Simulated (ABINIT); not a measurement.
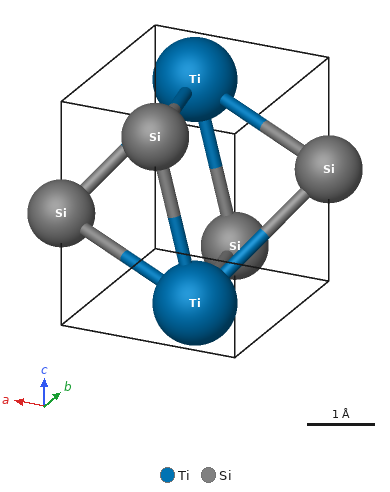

Fig. 1: The starting structure (ball-and-stick view of the cell of the calculation, seen at an oblique angle). An atom can appear more than once, as a periodic image.

**Geometry relaxation, with input and output: TiSi (part 1 of 4)**

System: TiSi (2 atoms in the cell).
Method: Kohn-Sham DFT of a periodic cell, LDA, JTH PAW LDA v2.0, no spin polarisation (ABINIT 10.8.3).

The structure derives from a Materials Project entry.

Log:
```
.Version 10.8.3 of ABINIT
 Symmetries : space group Cm m m (# 65); Bravais oC (1-face-center ortho.)
================================================================================
 Values of the parameters that define the memory need of the present run
     intxc =       0    ionmov =       2      iscf =      17    lmnmax =      18
     lnmax =       6     mgfft =      30  mpssoang =       3    mqgrid =    3001
     natom =       2  nloc_mem =       2    nspden =       1   nspinor =       1
    nsppol =       1      nsym =       8    n1xccc =       1    ntypat =       2
    occopt =       3   xclevel =       1
       mpw =         711          nfft =       12000          nkpt =         124
 PAW method is used; the additional fine FFT grid is defined by:
   mgfftf=        40    nfftf =     36000
================================================================================
================================================================================

--------------------------------------------------------------------------------
------------- Echo of variables that govern the present computation ------------
--------------------------------------------------------------------------------
 -outvars: echo values of preprocessed input variables --------
            acell      1.8897261259E+00  1.8897261259E+00  1.8897261259E+00 Bohr
              amu      4.78800000E+01  2.80855000E+01
          chkprim           0
      chksymtnons           0
          dilatmx      1.08000000E+00
             ecut      1.50000000E+01 Hartree
           ecutsm      5.00000000E-01 Hartree
           ionmov           2
                       outvar_i_n : Printing only first  50 k-points.
              ixc           7
                       outvar_i_n : Printing only first  50 k-points.
         kptrlatt       10    0    0      0   10    0      0    0    7
          kptrlen      5.03187542E+01
            natom           2
            nband          12
            ngfft          20      20      30
          ngfftdg          30      30      40
             nkpt         124
            nstep         100
             nsym           8
            ntime          60
           ntypat           2
                       prtocc : prtvol=0, do not print more k-points.
           occopt           3
          optcell           2
        pawecutdg      3.00000000E+01 Hartree
           prtden           0
        prtebands           0
           prteig           0
            prtwf           0
            rprim      1.8161780000E+00 -2.1176240000E+00  0.0000000000E+00
                       1.8161780000E+00  2.1176240000E+00  0.0000000000E+00
                       0.0000000000E+00  0.0000000000E+00  3.8039340000E+00
          spgroup          65
           tolmxf      5.00000000E-04
           tolsym      1.00000000E-06
           tolvrs      1.00000000E-09
           tsmear      1.83747000E-03 Hartree
            typat      1  2
           useylm           1
                       outvars : Printing only first  50 k-points.
           xangst      1.8161780000E+00 -1.1745014319E-16  0.0000000000E+00
                       0.0000000000E+00  0.0000000000E+00  1.9019670000E+00
            xcart      3.4320790159E+00 -2.2194860407E-16  0.0000000000E+00
                       0.0000000000E+00  0.0000000000E+00  3.5941967305E+00
             xred      5.0000000000E-01  5.0000000000E-01  0.0000000000E+00
                       0.0000000000E+00  0.0000000000E+00  5.0000000000E-01
            znucl       22.00000   14.00000

================================================================================

 chkinp: Checking input parameters for consistency.

================================================================================
== DATASET  1 ==================================================================

--- !DatasetInfo
iteration_state: {dtset: 1, }
dimensions: {natom: 2, nkpt: 124, mband: 12, nsppol: 1, nspinor: 1, nspden: 1, mpw: 711, }
cutoff_energies: {ecut:  15.0, pawecutdg:  30.0, }
electrons: {nelect:   1.60000000E+01, charge:   0.00000000E+00, occopt:   3.00000000E+00, tsmear:   1.83747000E-03, }
meta: {optdriver: 0, ionmov: 2, optcell: 2, iscf: 17, paral_kgb: 0, }
...

 Exchange-correlation functional for the present dataset will be:
  LDA: Perdew-Wang 92 LSD fit to Ceperley-Alder data - ixc=7
  J.P.Perdew and Y.Wang, PRB 45, 13244 (1992)

 Real(R)+Recip(G) space primitive vectors, cartesian coordinates (Bohr,Bohr^-1):
 R(1)=  3.4320790 -4.0017294  0.0000000  G(1)=  0.1456843 -0.1249460  0.0000000
 R(2)=  3.4320790  4.0017294  0.0000000  G(2)=  0.1456843  0.1249460  0.0000000
 R(3)=  0.0000000  0.0000000  7.1883935  G(3)=  0.0000000  0.0000000  0.1391131
 Unit cell volume ucvol=  1.9745441E+02 bohr^3
 Angles (23,13,12)=  9.00000000E+01  9.00000000E+01  9.87639873E+01 degrees

 Coarse grid specifications (used for wave-functions):

 getcut: wavevector=  0.0000  0.0000  0.0000  ngfft=  20  20  30
         ecut(hartree)=     17.496   => boxcut(ratio)=   2.01712

 Fine grid specifications (used for densities):

 getcut: wavevector=  0.0000  0.0000  0.0000  ngfft=  30  30  40
         ecut(hartree)=     34.992   => boxcut(ratio)=   2.08967

--- Pseudopotential description ------------------------------------------------
- pspini: atom type   1  psp file is ./Ti.LDA_PW-JTH.xml
 Pseudopotential format is: paw10
 basis_size (lnmax)=  6 (lmn_size= 18), orbitals=   0   0   1   1   2   2
 Spheres core radius: rc_sph= 2.30802695
 Shapefunction is BESSEL type: shapef(r,l)=aa(1,l)*jl(q(1,l)*r)+aa(2,l)*jl(q(2,l)*r)
 Radius for shape functions =  2.01037111
 Compensation charge density is not taken into account in XC energy/potential

- pspini: atom type   2  psp file is ./Si.LDA_PW-JTH.xml
 Pseudopotential format is: paw10
 basis_size (lnmax)=  4 (lmn_size=  8), orbitals=   0   0   1   1
 Spheres core radius: rc_sph= 1.90944987
 Shapefunction is BESSEL type: shapef(r,l)=aa(1,l)*jl(q(1,l)*r)+aa(2,l)*jl(q(2,l)*r)
 Radius for shape functions =  1.60149249
 Compensation charge density is not taken into account in XC energy/potential

   4.60670736E+02                                ecore*ucvol(ha*bohr**3)
--------------------------------------------------------------------------------

================================================================================

=== [ionmov= 2] Broyden-Fletcher-Goldfarb-Shanno method (forces)
================================================================================

--- Iteration: ( 1/60) Internal Cycle: (1/1)
--------------------------------------------------------------------------------

---SELF-CONSISTENT-FIELD CONVERGENCE--------------------------------------------

--- !BeginCycle
iteration_state: {dtset: 1, itime: 1, icycle: 1, }
solver: {iscf: 17, nstep: 100, nline: 4, wfoptalg: 10, }
tolerances: {tolvrs: 1.00E-09, }
...

     iter   Etot(hartree)      deltaE(h)  residm     nres2
 ETOT  1  -62.162719761994    -6.216E+01 4.926E+00 6.987E+00
 ETOT  2  -62.796715302565    -6.340E-01 1.520E-01 1.509E+00
 ETOT  3  -62.792040025404     4.675E-03 5.093E-02 3.499E-01
 ETOT  4  -62.791552267223     4.878E-04 1.855E-02 6.429E-02
 ETOT  5  -62.791679709494    -1.274E-04 4.052E-03 2.547E-03
 ETOT  6  -62.791858156530    -1.784E-04 8.186E-03 2.821E-04
 ETOT  7  -62.791920794065    -6.264E-05 4.228E-03 6.634E-05
 ETOT  8  -62.791945387853    -2.459E-05 1.623E-03 1.377E-05
 ETOT  9  -62.791956567185    -1.118E-05 3.530E-03 3.082E-06
 ETOT 10  -62.791962155446    -5.588E-06 5.213E-04 2.236E-06
 ETOT 11  -62.791965057462    -2.902E-06 1.729E-03 6.857E-07
 ETOT 12  -62.791966628196    -1.571E-06 1.477E-04 2.332E-07
 ETOT 13  -62.791967500296    -8.721E-07 4.632E-04 5.538E-07
 ETOT 14  -62.791967998739    -4.984E-07 1.368E-04 4.143E-08
 ETOT 15  -62.791968293023    -2.943E-07 1.583E-04 1.415E-07
 ETOT 16  -62.791968469030    -1.760E-07 1.177E-04 2.155E-08
 ETOT 17  -62.791968575316    -1.063E-07 1.222E-04 9.787E-08
 ETOT 18  -62.791968640791    -6.547E-08 9.566E-05 4.156E-08
 ETOT 19  -62.791968681340    -4.055E-08 8.931E-05 4.832E-08
 ETOT 20  -62.791968706891    -2.555E-08 7.463E-05 1.242E-08
 ETOT 21  -62.791968723048    -1.616E-08 6.204E-05 2.439E-08
 ETOT 22  -62.791968733582    -1.053E-08 6.221E-05 4.245E-08
 ETOT 23  -62.791968740210    -6.628E-09 4.175E-05 6.038E-08
 ETOT 24  -62.791968744540    -4.330E-09 6.712E-05 5.305E-08
 ETOT 25  -62.791968747160    -2.620E-09 3.585E-05 1.266E-08
 ETOT 26  -62.791968749034    -1.874E-09 6.909E-05 9.682E-09
 ETOT 27  -62.791968750210    -1.176E-09 2.886E-05 2.224E-09
 ETOT 28  -62.791968750996    -7.865E-10 6.910E-05 1.815E-09
 ETOT 29  -62.791968751509    -5.123E-10 2.398E-05 1.907E-09
 ETOT 30  -62.791968751844    -3.357E-10 6.907E-05 1.136E-09
 ETOT 31  -62.791968752066    -2.220E-10 2.359E-05 9.675E-10

 At SCF step   31       nres2   =  9.68E-10 < tolvrs=  1.00E-09 =>converged.

 Cartesian components of stress tensor (hartree/bohr^3)
  sigma(1 1)=  2.76214233E-04  sigma(3 2)=  0.00000000E+00
  sigma(2 2)=  2.45203723E-04  sigma(3 1)=  0.00000000E+00
  sigma(3 3)=  2.43334767E-04  sigma(2 1)=  0.00000000E+00

--- !ResultsGS
iteration_state: {dtset: 1, itime: 1, icycle: 1, }
comment   : Summary of ground state results
lattice_vectors:
- [  3.4320790,  -4.0017294,   0.0000000, ]
- [  3.4320790,   4.0017294,   0.0000000, ]
- [  0.0000000,   0.0000000,   7.1883935, ]
lattice_lengths: [   5.27191,    5.27191,    7.18839, ]
lattice_angles: [ 90.000,  90.000,  98.764, ] # degrees, (23, 13, 12)
lattice_volume:   1.9745441E+02
convergence: {deltae: -2.220E-10, res2:  9.675E-10, residm:  2.359E-05, diffor: null, }
etotal    :  -6.27919688E+01
entropy   :   0.00000000E+00
fermie    :   3.39687426E-01
cartesian_stress_tensor: # hartree/bohr^3
- [  2.76214233E-04,   0.00000000E+00,   0.00000000E+00, ]
- [  0.00000000E+00,   2.45203723E-04,   0.00000000E+00, ]
- [  0.00000000E+00,   0.00000000E+00,   2.43334767E-04, ]
pressure_GPa:  -7.4999E+00
xred      :
- [  5.0000E-01,   5.0000E-01,   0.0000E+00, Ti]
- [  0.0000E+00,   0.0000E+00,   5.0000E-01, Si]
cartesian_forces: # hartree/bohr
- [ -0.00000000E+00,  -0.00000000E+00,  -0.00000000E+00, ]
- [ -0.00000000E+00,  -0.00000000E+00,  -0.00000000E+00, ]
force_length_stats: {min:   0.00000000E+00, max:   0.00000000E+00, mean:   0.00000000E+00, }
...

 Integrated electronic density in atomic spheres:
 ------------------------------------------------
 Atom  Sphere_radius  Integrated_density
    1        2.30803         10.31719663
    2        1.90945          1.52866318

---OUTPUT-----------------------------------------------------------------------

 Cartesian coordinates (xcart) [bohr]
  3.43207901589894E+00 -2.21948604070580E-16  0.00000000000000E+00
  0.00000000000000E+00  0.00000000000000E+00  3.59419673051445E+00
 Reduced coordinates (xred)
  5.00000000000000E-01  5.00000000000000E-01  0.00000000000000E+00
  0.00000000000000E+00  0.00000000000000E+00  5.00000000000000E-01
 Cartesian forces (fcart) [Ha/bohr]; max,rms= 0.00000E+00 0.00000E+00 (free atoms)
 -0.00000000000000E+00 -0.00000000000000E+00 -0.00000000000000E+00
 -0.00000000000000E+00 -0.00000000000000E+00 -0.00000000000000E+00
 Gradient of E wrt nuclear positions in reduced coordinates (gred)
 -0.00000000000000E+00  0.00000000000000E+00  0.00000000000000E+00
 -0.00000000000000E+00  0.00000000000000E+00  0.00000000000000E+00
 Scale of Primitive Cell (acell) [bohr]
  1.88972612590778E+00  1.88972612590778E+00  1.88972612590778E+00
 Real space primitive translations (rprimd) [bohr]
  3.43207901589894E+00 -4.00172939764934E+00  0.00000000000000E+00
  3.43207901589894E+00  4.00172939764934E+00  0.00000000000000E+00
  0.00000000000000E+00  0.00000000000000E+00  7.18839346102889E+00
 Unitary Cell Volume (ucvol) [Bohr^3]=  1.97454407248502E+02
 Angles (23,13,12)= [degrees]
  9.00000000000000E+01  9.00000000000000E+01  9.87639872543609E+01
 Lengths [Bohr]
  5.27190710686226E+00  5.27190710686226E+00  7.18839346102889E+00
 Stress tensor in cartesian coordinates (strten) [Ha/bohr^3]
  2.76214233078024E-04  0.00000000000000E+00  0.00000000000000E+00
  0.00000000000000E+00  2.45203723495062E-04  0.00000000000000E+00
  0.00000000000000E+00  0.00000000000000E+00  2.43334766625749E-04
 Total energy (etotal) [Ha]= -6.27919687520663E+01

--- Iteration: ( 2/60) Internal Cycle: (1/1)
--------------------------------------------------------------------------------

---SELF-CONSISTENT-FIELD CONVERGENCE--------------------------------------------

--- !BeginCycle
iteration_state: {dtset: 1, itime: 2, icycle: 1, }
solver: {iscf: 17, nstep: 100, nline: 4, wfoptalg: 10, }
tolerances: {tolvrs: 1.00E-09, }
...

     iter   Etot(hartree)      deltaE(h)  residm     nres2
 ETOT  1  -62.808752620749    -6.281E+01 1.074E+03 3.707E+00
 ETOT  2  -62.810231677401    -1.479E-03 5.164E-01 3.952E+00
 ETOT  3  -62.792634024034     1.760E-02 1.169E-01 6.082E-02
 ETOT  4  -62.792898218757    -2.642E-04 8.514E-02 2.330E-03
 ETOT  5  -62.792894952781     3.266E-06 7.266E-04 1.355E-04
 ETOT  6  -62.792894465769     4.870E-07 7.797E-04 8.747E-06
 ETOT  7  -62.792894537884    -7.211E-08 9.130E-04 1.115E-06
 ETOT  8  -62.792894567921    -3.004E-08 1.754E-03 2.144E-07
 ETOT  9  -62.792894583313    -1.539E-08 4.250E-03 3.917E-08
 ETOT 10  -62.792894589446    -6.133E-09 9.427E-05 2.863E-09
 ETOT 11  -62.792894591891    -2.445E-09 1.213E-03 4.694E-09
 ETOT 12  -62.792894592833    -9.423E-10 7.788E-06 1.982E-10

 At SCF step   12       nres2   =  1.98E-10 < tolvrs=  1.00E-09 =>converged.

 Cartesian components of stress tensor (hartree/bohr^3)
  sigma(1 1)=  1.69038437E-04  sigma(3 2)=  0.00000000E+00
  sigma(2 2)=  1.62100593E-04  sigma(3 1)=  0.00000000E+00
  sigma(3 3)=  1.28251135E-04  sigma(2 1)=  0.00000000E+00

--- !ResultsGS
iteration_state: {dtset: 1, itime: 2, icycle: 1, }
comment   : Summary of ground state results
lattice_vectors:
- [  3.4036393,  -3.9722922,   0.0000000, ]
- [  3.4036393,   3.9722922,   0.0000000, ]
- [  0.0000000,   0.0000000,   7.1359179, ]
lattice_lengths: [   5.23105,    5.23105,    7.13592, ]
lattice_angles: [ 90.000,  90.000,  98.817, ] # degrees, (23, 13, 12)
lattice_volume:   1.9295879E+02
convergence: {deltae: -9.423E-10, res2:  1.982E-10, residm:  7.788E-06, diffor: null, }
etotal    :  -6.27928946E+01
entropy   :   0.00000000E+00
fermie    :   3.49411127E-01
cartesian_stress_tensor: # hartree/bohr^3
- [  1.69038437E-04,   0.00000000E+00,   0.00000000E+00, ]
- [  0.00000000E+00,   1.62100593E-04,   0.00000000E+00, ]
- [  0.00000000E+00,   0.00000000E+00,   1.28251135E-04, ]
pressure_GPa:  -4.5052E+00
xred      :
- [  5.0000E-01,   5.0000E-01,   0.0000E+00, Ti]
- [  0.0000E+00,   0.0000E+00,   5.0000E-01, Si]
cartesian_forces: # hartree/bohr
- [ -0.00000000E+00,  -0.00000000E+00,  -0.00000000E+00, ]
- [ -0.00000000E+00,  -0.00000000E+00,  -0.00000000E+00, ]
force_length_stats: {min:   0.00000000E+00, max:   0.00000000E+00, mean:   0.00000000E+00, }
...

 Integrated electronic density in atomic spheres:
 ------------------------------------------------
 Atom  Sphere_radius  Integrated_density
    1        2.30803         10.34700545
    2        1.90945          1.55072292
```

The LDA cell relaxation behind this (2 atoms in its input) took 3.4 min of wall time on one thread of Arm Neoverse V2. Launch command: `abinit run.abi > log 2>&1`. The host was shared with other jobs, which can slow a run.
